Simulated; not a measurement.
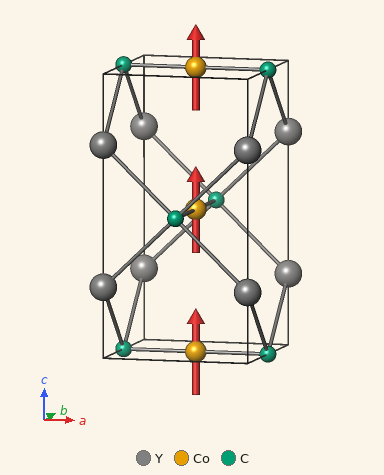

Drawn in the ball-and-stick manner and seen slightly off an axis. One simulation cell is outlined, and atoms on its boundary appear in each equivalent place. Arrows are the site magnetic moments above 0.25 μB (those induced on non-metal atoms are left out); longer means larger, and red and blue are up and down (without spin-orbit coupling the axis itself is arbitrary).

This is the state reached for YCoC. Results below were computed with DFT PBE, scalar-relativistic, plane waves, PAW; the settings were plane waves up to 420 eV, the zone sampled with 10×10×6 points, Gaussian smearing of 0.1 eV, collinear spins.

**Describe the spin arrangement.**

Ferromagnetic (within this cell). Site moments: 2 Co +0.4 μB. The net spin moment of the whole cell is 0.9 μB.

The model was built from a structure listed in the Materials Project. The geometry is the end of a relaxation with the program, DFT PBE, scalar-relativistic, plane waves, PAW.

Run time: the PBE cell relaxation behind this (6 atoms in its input) took 4.8 min of wall time on 2 threads of AMD EPYC (Zen 3), with a peak memory of 0.74 GiB. The host was shared, so the time is rough. The program was a development build.
